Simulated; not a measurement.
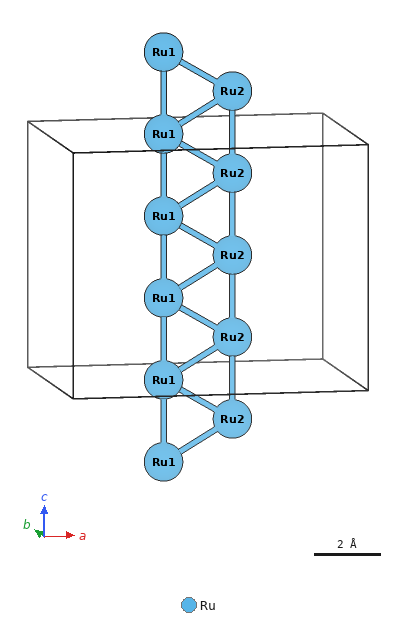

**Figure 1.** The structure as given in the input (ball-and-stick view of the 3 repeat of the cell, with the vacuum cut short, seen slightly off an axis; bonded neighbours outside the cell are drawn too; atoms are numbered from 1 in the order of the input).

**Two runs on Ru**

System: Ru (2 atoms in the cell).
Method of run A: DFT, PBEsol, plane waves, PAW, spin-polarised.

The structure derives from an entry of the Crystallography Open Database. Text and figures count atoms from 1; the logs count them from 0 in places.

### The input, run A
```yaml
crystal:
  lattice:
    - [11.1, 0.0, 0.0]
    - [0.0, 9.3, 0.0]
    - [0.0, 0.0, 2.5115556484]
  atoms:
    - { symbol: Ru, position: [0.4039435627, 0.5, 0.0], spin: 1.5 }
    - { symbol: Ru, position: [0.5960564373, 0.5, 0.5], spin: 1.5 }
basis:
  ecutwfc: 420
kpoints:
  mp_grid: { grid: [1, 1, 26] }
hamiltonian:
  xc: pbesol
scf:
  occupations: { method: gaussian, width: 0.05 }
  algorithm: direct_min
output:
  forces: true
  eigenvalues: true
  stress: true
magnetization:
  spin_polarized: true
relax:
  adjacent_minimum: "off"
  f_tol: 0.01
  max_steps: 45
  cell: { fix: [a, b, alpha, beta, gamma], stress_tol: 0.03 }
```

Launched with:
```bash
dft run input.yaml --threads 2 --pin off --max-ram 5120MiB --backend cpu --events-out ev --progress --plain --runs-dir out
```

Hardware: 2 threads of Intel Xeon @ 2.50GHz (Skylake/Cascade Lake), 189 GiB of memory available, shared host.

### Output, shortened to warnings, some set-up lines, iterations and results (run A)
```
Basis set: ecut = 420 eV, 5059 PW (Γ), exchange–correlation on 150×128×36 points (8 copies of the dense FFT grid, shifted against one another)
Symmetry: 8 space group operations
k-points: 14 of 26
Initial density: superposition of atomic densities (neutral atoms: chi_scale 0, normalization atom)
[...]
SCF iter   1: F=—  HF=-11626.961181 eV  |F-HF|=—  |Δ(HF+E_count)|=         —  Δρ=1.73e-2 (↑1.64e-2 ↓1.73e-2)  dr2=3.67e0  dr2_m=2.29e-1  M=2.863 μB ∫|m|=2.864 μB  β_m=0.30  …
SCF iter   2: F=—  HF=-11625.793068 eV  |F-HF|=—  |Δ(HF+E_count)|=    1.17e0  Δρ=1.05e-2 (↑9.81e-3 ↓1.05e-2)  dr2=8.04e-1  dr2_m=1.25e-1  M=2.963 μB ∫|m|=2.964 μB  β_m=0.43  …
SCF iter   3: F=—  HF=-11625.619686 eV  |F-HF|=—  |Δ(HF+E_count)|=   1.73e-1  Δρ=4.55e-3 (↑4.54e-3 ↓4.55e-3)  dr2=7.27e-2  dr2_m=2.96e-2  M=3.104 μB ∫|m|=3.107 μB  β_m=0.71  …
SCF iter   4: F=—  HF=-11625.661828 eV  |F-HF|=—  |Δ(HF+E_count)|=         —  Δρ=2.55e-3 (↑2.55e-3 ↓1.87e-3)  dr2=7.97e-2  dr2_m=3.13e-3  M=3.189 μB ∫|m|=3.205 μB  β_m=0.71  …
SCF iter   5: F=—  HF=-11625.647743 eV  |F-HF|=—  |Δ(HF+E_count)|=   1.41e-2  Δρ=6.66e-4 (↑6.66e-4 ↓5.47e-4)  dr2=2.94e-3  dr2_m=2.40e-4  M=3.222 μB ∫|m|=3.242 μB  …
[... 51 lines ...]
SCF iter   7: F=—  HF=-11625.723688 eV  |F-HF|=—  |Δ(HF+E_count)|=  1.46e-11  Δρ=7.23e-8 (↑7.23e-8 ↓4.11e-8)  dr2=8.54e-12  dr2_m=5.91e-12  M=2.774 μB ∫|m|=2.791 μB  …
SCF iter   8: F=-11625.723688 eV  HF=-11625.723688 eV  |F-HF|=3.64e-12  |Δ(HF+E_count)|=  1.09e-11  Δρ=9.40e-9 (↑6.03e-9 ↓9.40e-9)  dr2=3.33e-13  dr2_m=5.49e-14  M=2.774 μB …
SCF iter   9: F=-11625.723688 eV  HF=-11625.723688 eV  |F-HF|=0.00e0  |Δ(HF+E_count)|=    0.00e0  Δρ=9.02e-9 (↑5.53e-9 ↓9.02e-9)  dr2=2.72e-13  dr2_m=5.88e-14  M=2.774 μB …
SCF 6 converged in 9 iterations: F = -11625.723688 eV  dr2 = 2.72e-13
relax step   6: F+E_penalty+E_count = -11625.72368802 eV  Δ(F+E_penalty+E_count) = +5.478e-4 eV  max|allowed force component| = 8.199e-4 eV/Å  Δτ_max = 0.0000 Å  P = -0.000 …
basis re-selected at this cell: Δ(F+E_penalty+E_count) = +5.478e-4 eV, ΔP = +0.003 GPa vs the last step (what re-selecting the basis moved, of the pressure what is left beyond the Pulay correction that the steps carried, after the strain that the cell walked since its last selection, with what the …
SCF converged after 9 iterations
Magnetization: 2.7740 μB (17.3870 up, 14.6130 down)
Absolute magnetization: 2.7915 μB (∫|ρ↑−ρ↓|, with the PAW one-centre terms)
Spin contamination: 0.0090 ħ² per cell (⟨S²⟩ above its minimum at these occupations)
Per-site moments (μB) at R_I (Å): [(1.0036867850186957, 1.0004792962130413), (1.003686785018696, 1.0004792962130413)]
Free energy (F): -11625.723688 eV
Harris-Foulkes:  -11625.723688 eV  (|F-HF|=0.00e0)
Internal energy: -11625.717789 eV  (E = F + TS)
E sigma→0 (E₀):  -11625.720739 eV
Entropy (-TS):   -0.005899 eV (-2.949 meV/atom)
Fermi energy:    -1.467128 eV
--- Per-component energies (eV) ---
  E_band       = -883.174353
  E_kinetic    = 1030.078640
  E_local      = -12730.325273  (includes V_loc(G=0)·N_el)
  E_nonlocal   = 699.254610
  E_hartree    = 5518.884410
  E_xc         = -372.527005
  E_vxc        = -468.656038  (∫ρ·V_xc dr)
  E_paw        = -6803.055063  (= ΣΔE_a)
  E_vpaw       = -451.294769  (= ΣTr[D̂ρ^β])
  E_aug_tail   = -0.000383  (compensation charges beyond the density's cutoff)
  E_ewald      = 1031.465683
  E_core_change = 0.506592  (= ΣΔE_core)
  E_smearing   = -0.005899  (= −TS)
  E_closure    = -0.000000  (closes the sum)
  Σ components = -11625.723688   (vs F -11625.723688, Δ=0.00e0)
--- Forces (eV/Å), atoms counted from 1 ---
  atom   1  Ru    -0.00081986     0.00000000    -0.00000000
  atom   2  Ru     0.00081986    -0.00000000     0.00000000
  max |Σ_I F_I| component: 2.17e-19 eV/Å
--- Stress (GPa, compression-positive) ---
        0.006286       0.000000       0.000000
        0.000000      -0.012901      -0.000000
        0.000000      -0.000000       0.006434
  P = ⅓ Tr σ = -0.0001 GPa (-0.001 kbar)
--- Relaxed structure (5 steps of the walk, 5 accepted, 1 SCFs on fresh bases) ---
  F+E_penalty+E_count = -11625.72368802 eV   max|allowed force component| = 8.199e-4 eV/Å   (the final SCF, on the basis selected at the relaxed cell)
  cell:  # Å, volume = 250.3745 Å³
    - [11.1, -6.30364497163328e-129, 9.466407348439653e-81]
[...]
```

For run B the input was changed thus:
```diff
-  algorithm: direct_min
+  populations: true
+  write_density: true
+  write_potential: true
+  elf: true
+  volumetric_format: npy
```

How does run B compare with run A?

Both reach the same energy, so the change doesn't alter the result. On the same kind of shared host run B took about 0.36 times as long.

### Output, shortened to warnings, some set-up lines, iterations and results (run B)
```
WARN: The output density's exchange-correlation potential varies sharply where the density is thin. Do not read a vacuum level from v_tot or v_xc, or from such a field of the output density. On a cell that repeats whose density bears no net charge and no dipole along the vacuum's axis use v_es (v_loc + v_h of the components); under efield.dipole_correction with no amplitude use v_es + v_field, …
Basis set: ecut = 420 eV, 5059 PW (Γ), exchange–correlation on 150×128×36 points (8 copies of the dense FFT grid, shifted against one another)
Symmetry: 8 space group operations
k-points: 14 of 26
Initial density: superposition of atomic densities (neutral atoms: chi_scale 0, normalization atom)
[...]
SCF iter   1: F=—  HF=-11626.943824 eV  |F-HF|=—  |Δ(HF+E_count)|=         —  Δρ=1.71e-2 (↑1.62e-2 ↓1.71e-2)  dr2=3.56e0  dr2_m=2.28e-1  M=2.859 μB ∫|m|=2.861 μB  β_m=0.30  …
SCF iter   2: F=—  HF=-11625.845397 eV  |F-HF|=—  |Δ(HF+E_count)|=    1.10e0  Δρ=1.07e-2 (↑1.01e-2 ↓1.07e-2)  dr2=7.58e-1  dr2_m=1.29e-1  M=2.955 μB ∫|m|=2.956 μB  β_m=0.42  …
SCF iter   3: F=—  HF=-11625.607859 eV  |F-HF|=—  |Δ(HF+E_count)|=   2.38e-1  Δρ=4.44e-3 (↑4.35e-3 ↓4.44e-3)  dr2=5.31e-2  dr2_m=3.00e-2  M=3.090 μB ∫|m|=3.093 μB  β_m=0.59  …
SCF iter   4: F=—  HF=-11625.641296 eV  |F-HF|=—  |Δ(HF+E_count)|=         —  Δρ=1.41e-3 (↑1.10e-3 ↓1.41e-3)  dr2=6.53e-3  dr2_m=2.49e-3  M=3.185 μB ∫|m|=3.198 μB  β_m=0.59  …
SCF iter   5: F=—  HF=-11625.646660 eV  |F-HF|=—  |Δ(HF+E_count)|=   5.36e-3  Δρ=6.66e-4 (↑6.66e-4 ↓5.75e-4)  dr2=1.33e-3  dr2_m=5.88e-4  M=3.211 μB ∫|m|=3.230 μB  β_m=0.79  …
[... 50 lines ...]
SCF iter   7: F=—  HF=-11625.723688 eV  |F-HF|=—  |Δ(HF+E_count)|=  2.95e-10  Δρ=1.04e-7 (↑1.04e-7 ↓9.26e-8)  dr2=3.00e-11  dr2_m=1.81e-11  M=2.774 μB ∫|m|=2.792 μB  β_m=0.93 …
SCF iter   8: F=—  HF=-11625.723688 eV  |F-HF|=—  |Δ(HF+E_count)|=  2.91e-11  Δρ=8.07e-8 (↑8.07e-8 ↓6.81e-8)  dr2=6.60e-12  dr2_m=1.06e-11  M=2.774 μB ∫|m|=2.792 μB  β_m=0.97 …
SCF iter   9: F=-11625.723688 eV  HF=-11625.723688 eV  |F-HF|=3.64e-12  |Δ(HF+E_count)|=    0.00e0  Δρ=1.59e-8 (↑1.59e-8 ↓1.13e-8)  dr2=1.03e-12  dr2_m=2.71e-13  M=2.774 μB …
SCF 6 converged in 9 iterations: F = -11625.723688 eV  dr2 = 1.03e-12
relax step   6: F+E_penalty+E_count = -11625.72368801 eV  Δ(F+E_penalty+E_count) = +5.478e-4 eV  max|allowed force component| = 7.633e-4 eV/Å  Δτ_max = 0.0000 Å  P = -0.000 …
basis re-selected at this cell: Δ(F+E_penalty+E_count) = +5.478e-4 eV, ΔP = +0.003 GPa vs the last step (what re-selecting the basis moved, of the pressure what is left beyond the Pulay correction that the steps carried, after the strain that the cell walked since its last selection, with what the …
[...]
```

### The two runs side by side

| quantity | run A | run B |
| --- | --- | --- |
| outcome | converged | converged |
| free energy per atom (eV) | −5812.8618 | −5812.8618 |
| energy per atom, smearing taken to zero (eV) | −5812.8604 | −5812.8604 |
| gap on the mesh (eV) | 0.00 | 0.00 |
| net moment of the cell (μB) | 2.77 | 2.77 |
| absolute moment of the cell (μB) | 2.79 | 2.79 |
| largest force (eV/Å) | 0.001 | 0.001 |
| irreducible k-points | 14 | 14 |
| SCF iterations | – | 48 |
| wall time (shared host) | 4.7 min | 1.7 min |

For run B: Warnings: the exchange-correlation potential is rough where the density is thin.
